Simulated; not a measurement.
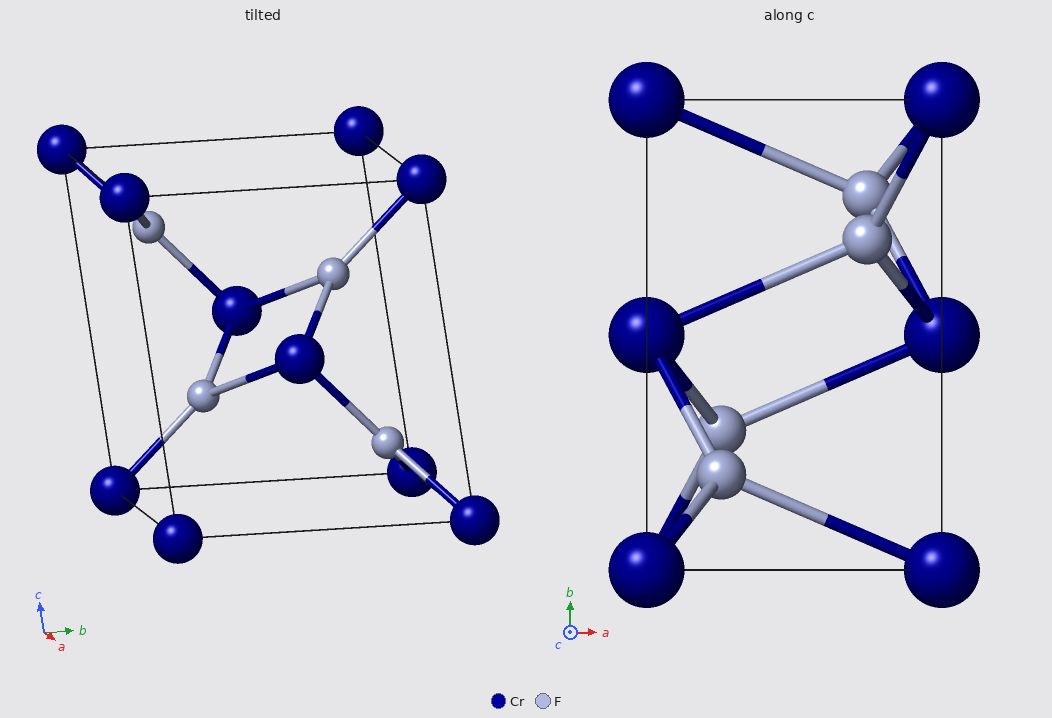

The figure gives a ball-and-stick picture of the atoms, viewed slightly off an axis and along the c axis. The wireframe shows the conventional unit cell. Cell: a = 3.52 Å, b = 4.73 Å, c = 5.58 Å, α = 90.00°, β = 122.27°, γ = 90.00°.

Where the cell comes from: a structure as deposited in the Crystallography Open Database, scaled to 101.1 % of the listed volume. No relaxation was applied. The program was used for an electronic-structure calculation on it.

> What is this?

The structure is one of CrF2. The space group is P2_1/c (No. 14); the lattice is primitive monoclinic. One cell contains 2 Cr, 4 F, 6 atoms in all. Cr is coordinated by six F in a distorted octahedral arrangement at about 2.0 to 2.4 Å. F bonds to three Cr at about 2.0 to 2.4 Å. The bonds build a three-dimensional framework.

Computational set-up: DFT, PAW plane waves, r2SCAN+U, cutoff 500 eV, k-points about 0.36 Å⁻¹ apart, cold smearing of 0.018 eV, U_eff = 1.60 eV on Cr d, collinear spins.

> Which atoms carry magnetic moments in this run, and how do they order?

The state reached is ferromagnetic. Sizes: Cr 3.1 μB; net moment 8.0 μB in the run's cell of 6 atoms.

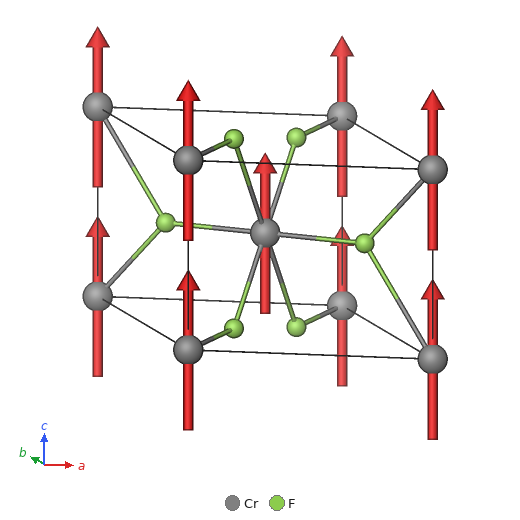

Site moments above 0.25 μB as arrows, small induced ones on non-metal atoms left out (red along the largest or up, blue against, purple across). The run's cell of 6 atoms is drawn, so axes and origin can differ from the first picture.

> Is the electronic structure metallic or gapped?

A semiconductor at this level, with a gap of 2.20 eV on the k-mesh.

> Give the Bader charge of each element.

Cr +1.62 e; F -0.81 e.

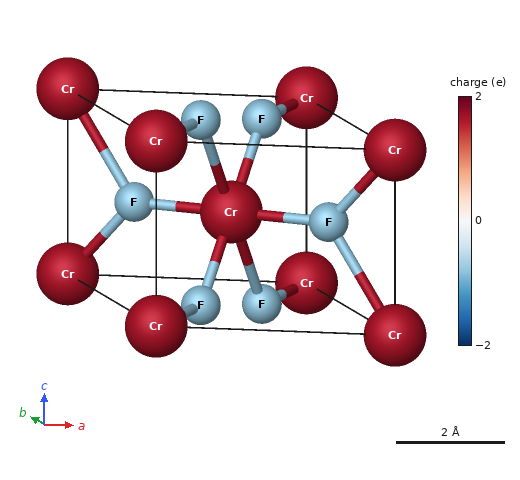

The atoms coloured by those charges. The run's cell of 6 atoms is drawn, so axes and origin can differ from the first picture.

> Are forces and stress small enough to call this relaxed?

No. The largest force is 0.13 eV/Å, on F. The pressure is -0.6 GPa, so the cell would contract.

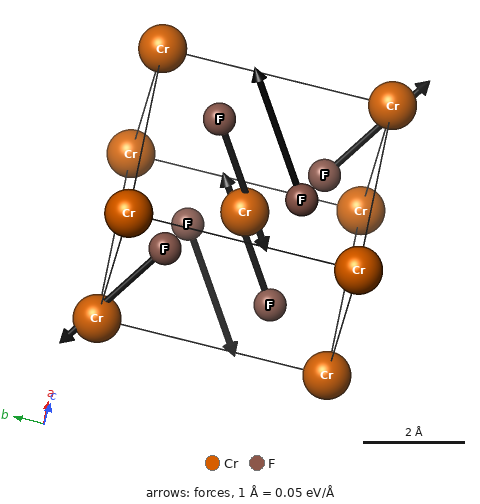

The forces as arrows. The run's cell of 6 atoms is drawn, so axes and origin can differ from the first picture.

The run behind this (6 atoms in its input) took 2.2 min of wall time on one thread of Arm Neoverse V2, with a peak memory of 0.81 GiB. Command: `dft run input.yaml --threads 1 --pin off --max-ram 2560MiB --backend cpu --events-out ev --progress --plain --runs-dir out`. The host was shared, so the time is rough. The program was a development build.
